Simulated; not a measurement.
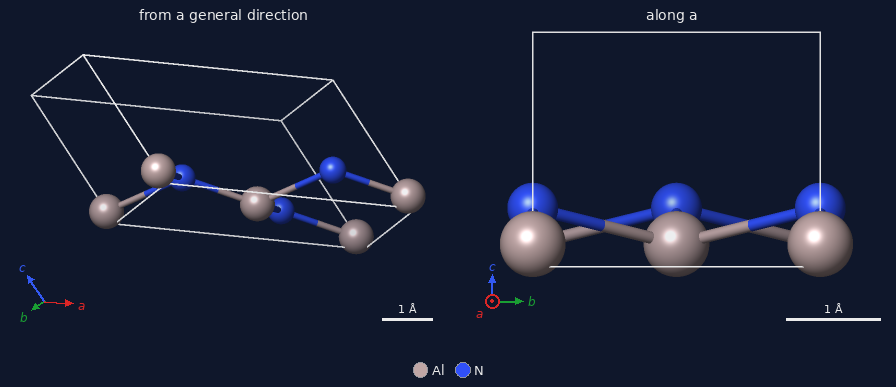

Crystal structure, ball-and-stick style, seen from a general direction and along the a axis. The frame is the conventional unit cell; atoms at its boundary are shown with their periodic copies.

Edges and angles: a = 5.35 Å, b = 3.09 Å, c = 3.09 Å, α = 90.00°, β = 125.26°, γ = 90.00°.

> What is the formula unit?

AlN. The cell holds 2 Al, 2 N, counting shared atoms by their share.

> What lattice type does the structure have?

Base-centred monoclinic.

> Name the space group.

Cm (No. 8).

It goes back to a structure listed in the Materials Project. The cell was then strained or its atoms displaced on purpose. The program was used for an electronic-structure calculation on it.

At this level of theory the cell isn't at rest (compressed, at 13 GPa and force components up to 3.6 eV/Å), so its distances can differ from those at equilibrium, the more so the softer the solid.

Timing: the PBEsol single point behind this (2 atoms in its input) took 5.2 s of wall time on one thread of Intel Xeon at 2.7 GHz, with a peak memory of 0.37 GiB. The host was shared, and the program was a development build.
